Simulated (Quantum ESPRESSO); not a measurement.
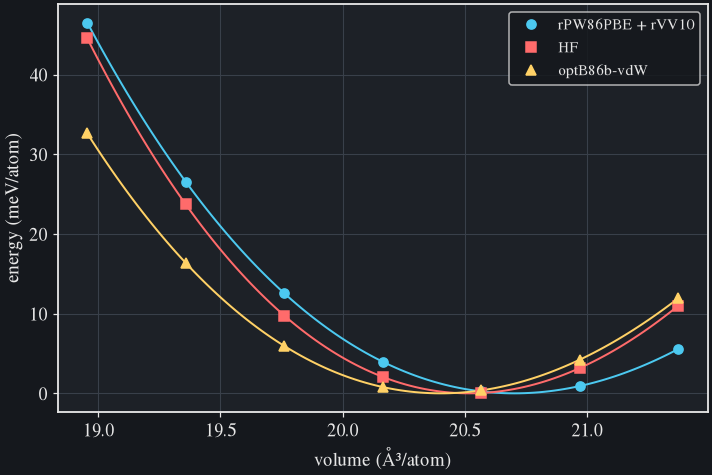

The picture above shows the energy against volume, with one curve for each functional, for Si (space group Fd-3m).

Computed with Quantum ESPRESSO 7.5: plane-wave DFT, no spin polarisation; energies at scaled volumes of the given cell, shape and fractions fixed, counted from the fit's minimum, third-order Birch-Murnaghan fit. All runs: no spin polarisation.

Settings that differ: rPW86PBE + rVV10: density cutoff 1960 eV, wave cutoff 490 eV, k mesh 8×8×8, occupations Fermi–Dirac, potentials PseudoDojo-0.4.1-SR-PBE-standard, smearing width 0.05 eV; HF: density cutoff 2180 eV, wave cutoff 544 eV, k mesh 6×6×6, occupations fixed, potentials SG15-PBE-1.2; optB86b-vdW: density cutoff 1960 eV, wave cutoff 490 eV, k mesh 8×8×8, occupations Fermi–Dirac, potentials PseudoDojo-0.4.1-SR-PBE-standard, smearing width 0.05 eV.

Give the values behind the plot as a table.

rPW86PBE + rVV10:
```csv
volume (Å³/atom),energy (meV/atom)
18.95,46.50
19.36,26.54
19.76,12.55
20.16,3.95
20.57,0.24
20.97,0.92
21.37,5.58
```

HF:
```csv
volume (Å³/atom),energy (meV/atom)
18.95,44.54
19.36,23.70
19.76,9.76
20.16,2.05
20.57,0.05
20.97,3.17
21.37,11.01
```

optB86b-vdW:
```csv
volume (Å³/atom),energy (meV/atom)
18.95,32.62
19.36,16.37
19.76,5.95
20.16,0.78
20.57,0.37
20.97,4.22
21.37,11.92
```

Caveats: coarse mesh for exact exchange (HF); the fit and the printed pressures may not fully agree, or the minimum may lie near the end of the range (HF); potentials made for another functional.

Timing: 24 timed runs behind this (inputs of 2 atoms) took 4.6 s to 11 min of wall time each (median 64 s), on 1 to 2 threads or MPI ranks of Arm Neoverse V1 or Intel Xeon at 2.7 GHz. Of these: HF single point (7 runs), 59 to 66 s each on 2 MPI ranks; optB86b-vdW equation of state, 11 min on one thread. Launch command of the longest: `OMP_NUM_THREADS=1 pw.x -in pw.in > pw.out`. Each time covers all that its run computed. The hosts were shared with other jobs, which can slow a run.
